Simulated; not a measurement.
System: SiO₂, space group P3_121 (No. 152).

The given structure:
```yaml
crystal:
  lattice:
    - [0.00000, 4.92180, 0.00000]
    - [-4.26245, 2.46090, 0.00000]
    - [-0.00001, 0.00000, 10.83368]
  atoms:
    - { symbol: Si, position: [0.00010, 0.53090, 0.75003] }
    - { symbol: Si, position: [0.00010, 0.53090, 0.25003] }
    - { symbol: Si, position: [0.46921, 0.00000, 0.91670] }
    - { symbol: Si, position: [0.46921, 0.00000, 0.41670] }
    - { symbol: Si, position: [0.53100, 0.46910, 0.08337] }
    - { symbol: Si, position: [0.53100, 0.46910, 0.58337] }
    - { symbol: O, position: [0.58688, 0.14442, 0.02433] }
    - { symbol: O, position: [0.58688, 0.14442, 0.52433] }
    - { symbol: O, position: [0.41331, 0.73121, 0.97574] }
    - { symbol: O, position: [0.41331, 0.73121, 0.47574] }
    - { symbol: O, position: [0.14452, 0.26879, 0.85766] }
    - { symbol: O, position: [0.14452, 0.26879, 0.35766] }
    - { symbol: O, position: [0.26894, 0.58674, 0.69100] }
    - { symbol: O, position: [0.26894, 0.58674, 0.19100] }
    - { symbol: O, position: [0.73131, 0.85558, 0.80907] }
    - { symbol: O, position: [0.73131, 0.85558, 0.30907] }
    - { symbol: O, position: [0.85567, 0.41326, 0.14240] }
    - { symbol: O, position: [0.85567, 0.41326, 0.64240] }
```

Calculation: rigid slide of a crystal across a plane by tilting cell vector c, one fault a cell, unrelaxed, by plane-wave density functional theory with PAW datasets, free energies less that of the undisturbed cell; scalar-relativistic. Level: r2SCAN, no spin polarisation.

- wave cutoff: 500 eV
- k mesh: 5×5×2
- occupations: Gaussian
- smearing width: 0.05 eV
- k shift: (0, 0, 0) (mesh steps)
- start: relaxed
- height of the cut: 0 (fraction of cell vector c)
- slip vector: (1, -1) (multiples of cell vectors a and b)

Predict the fault energy, shear traction and gap on the k mesh against slip. The slip takes the values 0.0, 0.2, 0.4, 0.6.

The highest fault energy among the points, a lower bound to the barrier to rigid slip along this vector, is 8880 mJ/m² at slip 0.6; no local minimum, hence no metastable fault, shows among the points. The shear traction goes from −0.01 GPa at slip 0.0 to −7.59 GPa at 0.6, not monotonically, with a high of 48.27 GPa at 0.2. The gap on the k mesh stays open and runs from 6.608 eV at slip 0.0 to 0.356 eV at 0.6, with its least value, 0.040 eV, at 0.4.

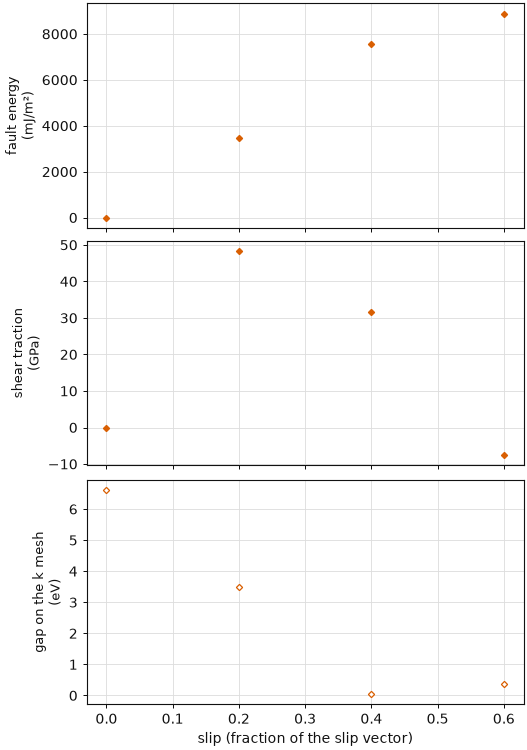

Caveats: odd k mesh can miss points on the zone edge.

Cost: 4 of the runs behind this (r2SCAN single point; inputs of 18 atoms) took 45 s to 2 min of wall time each, on 2 threads of Arm Neoverse N1. Launch command: `dft run input.yaml --threads 2 --pin off --max-ram 5120MiB --backend cpu --events-out ev --progress --plain --runs-dir out`. The hosts were shared, and the program was a development build.
